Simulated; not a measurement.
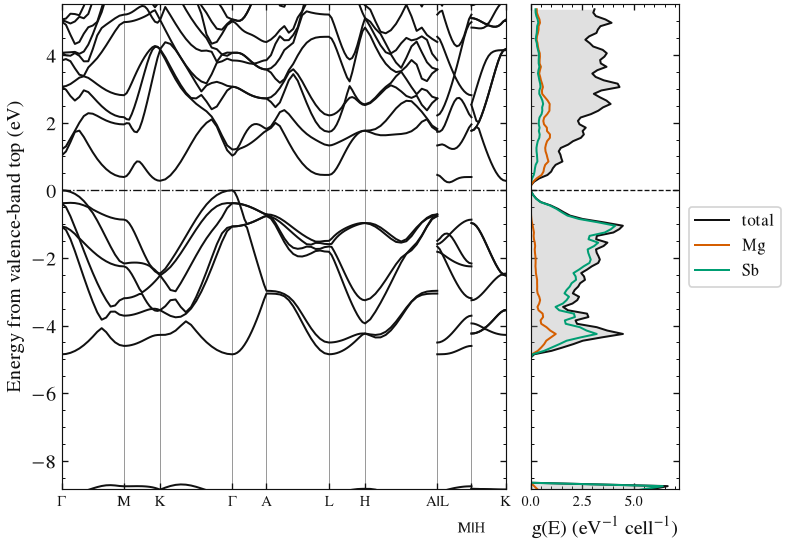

Band structure and density of states. Energies are counted from the top of the valence band. The partial curves are projected on Löwdin-orthogonalised atomic shells; they sum to less than the total at higher energies, where shells without a projector contribute.

System: Mg3Sb2, space group P-3m1 (No. 164), 5 atoms in the cell.

Computed with an electronic-structure code: DFT PBE, scalar-relativistic, plane waves, PAW, no spin polarisation, 12×12×6 k mesh.

What does the band structure say about the gap?

The bands leave a gap. The gap along this path is 0.23 eV and indirect, from the valence-band top at Γ to the conduction-band bottom between L and M; the smallest direct gap is 1.03 eV, at Γ. Points of the k mesh off the path narrow it to 0.11 eV.

How much do the top valence band and the lowest conduction band disperse along the path?

The top valence band spans 2.5 eV and the lowest conduction band 1.9 eV.

Spin-orbit coupling is left out, which matters for Sb.

A run of the PBE single point behind this (5 atoms in its input) needed 29 s of wall time on 2 threads of AMD EPYC 9B45 (Zen 5), with a peak memory of 1.1 GiB. The host was shared, so the time is rough. The program was a development build.
